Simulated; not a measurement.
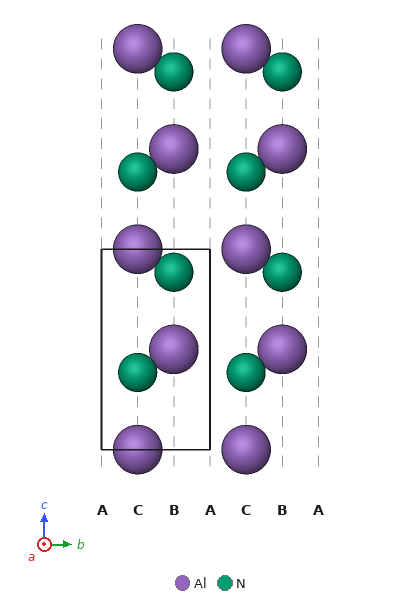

Projection along an edge of the hexagonal mesh, stacking direction c upwards. The dashed lines mark the three columns A (0, 0), B (1/3, 2/3) and C (2/3, 1/3). The sequence starts with the first layer at or above the cell's origin.

The compound is AlN (space group P6_3mc, No. 186), taken as a calculation's input that goes back to an entry of the Crystallography Open Database (an earlier step may have relaxed or displaced it).

Read off the stacking sequence over one period.

Answer. Al(C) – N(C) – Al(B) – N(B) (four layers in 4.98 Å).

How are the N layers alone stacked?

Answer. N layers alone: CB, the hexagonal close-packed type.

Which positions between or in the N layers do the other atoms fill?

Answer. Al: two tetrahedral sites in each hexagonal cell.

What short polytype symbol fits?

Answer. Polytype symbol 2H, the symbol of a tetrahedral polytype (number of double layers in the repeat and lattice).

The PBE single point behind this (16 atoms in its input) needed 0.54 s of wall time on 4 threads (processor not recorded). Command: `dft run input.yaml --threads 4 --pin off --max-ram 5120MiB --backend cpu --events-out ev --progress --plain --runs-dir out`. The program was a development build.
